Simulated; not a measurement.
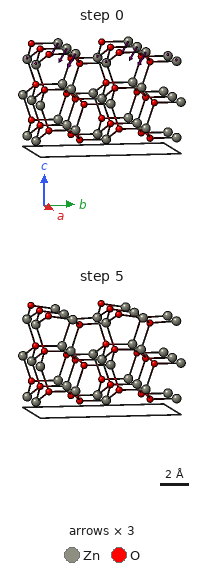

The structure of a slab of composition ZnO (cut from the P6_3mc phase) before (top) and after (bottom) a constrained relaxation, at one scale. The purple arrows give the displacements, 3 times their true length.

The picture is a ball-and-stick view of the 1 × 2 repeat of the cell, outlined in the plane, without the vacuum (origin shifted), seen slightly off an axis.

Case: clean slab, lower planes held. The slab is the (1 0 0) face of ZnO. 12 atoms are held fixed.

Computed with DFT PBE, scalar-relativistic, plane waves, PAW. Set-up: plane-wave cutoff 420 eV; k-point mesh 3 × 3 × 1; occupations gaussian; smearing width 0.05 eV; no spin polarisation; dipole correction; atoms relaxed in a fixed cell; force threshold 0.03 eV/Å; at most 70 steps.

Describe what moved and what it gained.

After 5 geometry steps the energy has fallen by 0.755 eV per cell of the calculation. Largest force component left free by the constraints: 1.4 eV/Å at the start, 0.023 eV/Å at the end. The largest moves, 0.42 Å, are those of Zn atoms. Largest moves by element: Zn 0.42 Å, O 0.07 Å. The cell stays as it was. Near-neighbour distances that change, for instance: O–Zn 2.007 → 1.863 Å, O–Zn 1.999 → 2.103 Å, O–Zn 1.999 → 1.931 Å, O–Zn 1.999 → 2.061 Å. Among the angles between lasting bonds that change: Zn–O–Zn 110.3° → 99.0°, O–Zn–O 108.7° → 118.6°, Zn–O–Zn 108.7° → 114.7°. Cost: 99 s on 4 threads of Arm Neoverse V2, with other jobs on the host, peak memory 1.9 GiB.
